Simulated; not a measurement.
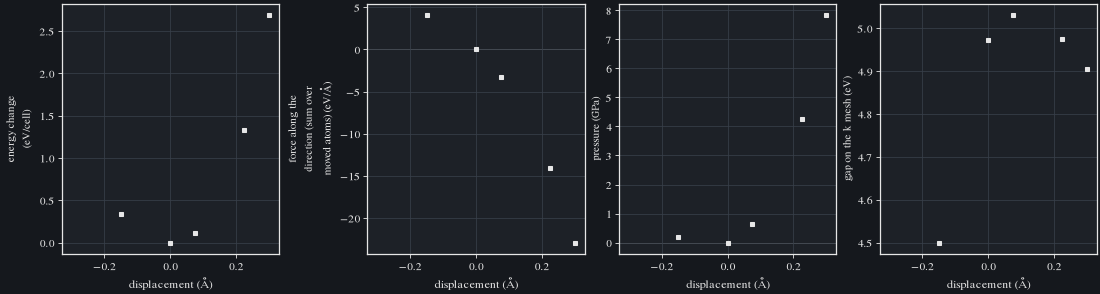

Plotted: energy change, force along the direction (sum over moved atoms), pressure and gap on the k mesh against displacement for Al₂O₃, space group Cmc2_1 (No. 36).

Structure:
```
CELL_PARAMETERS angstrom
4.83438 -2.75548 0.00000
4.83438 2.75548 0.00000
0.00000 0.00000 4.92964
ATOMIC_POSITIONS crystal
Al 0.99255 0.67128 0.93173
Al 0.32872 0.00745 0.93173
Al 0.67128 0.99255 0.43173
Al 0.00745 0.32872 0.43173
O 0.78090 0.21910 0.48913
O 0.89874 0.65906 0.58758
O 0.34094 0.10126 0.58758
O 0.65906 0.89874 0.08758
O 0.10126 0.34094 0.08758
O 0.21910 0.78090 0.98913
```

Method: one atom of a crystal moved along a line, all else fixed, by plane-wave density functional theory with PAW datasets, free energies less that of the undisturbed cell, pressure positive in compression; scalar-relativistic. Level: r2SCAN, no spin polarisation.

- wave cutoff: 500 eV
- k mesh: 6×6×6
- occupations: Gaussian
- smearing width: 0.05 eV
- k shift: (0, 0, 0) (mesh steps)
- start: relaxed
- moved atom: 1
- direction: (0.9669, −0.1917, 0.1684) (Cartesian unit vector)

The points at displacement −0.300 Å and −0.225 Å are left out of the plot. What values does the calculation give there?

```json
{"displacement (Å)": "-0.300", "energy change (eV/cell)": "1.12", "force along the direction (sum over moved atoms) (eV/Å)": "6.1", "pressure (GPa)": "1.486", "gap on the k mesh (eV)": "3.961"}
{"displacement (Å)": "-0.225", "energy change (eV/cell)": "0.70", "force along the direction (sum over moved atoms) (eV/Å)": "5.3", "pressure (GPa)": "0.748", "gap on the k mesh (eV)": "4.231"}
```

Timing: 7 of the runs behind this (r2SCAN single point; inputs of 10 atoms) took 22 to 56 s of wall time each (median 51 s), on 2 threads of Arm Neoverse V1. Launch command: `dft run input.yaml --threads 2 --pin off --max-ram 5120MiB --backend cpu --events-out ev --progress --plain --runs-dir out`. The hosts were shared, so the times are rough. The program was a development build.
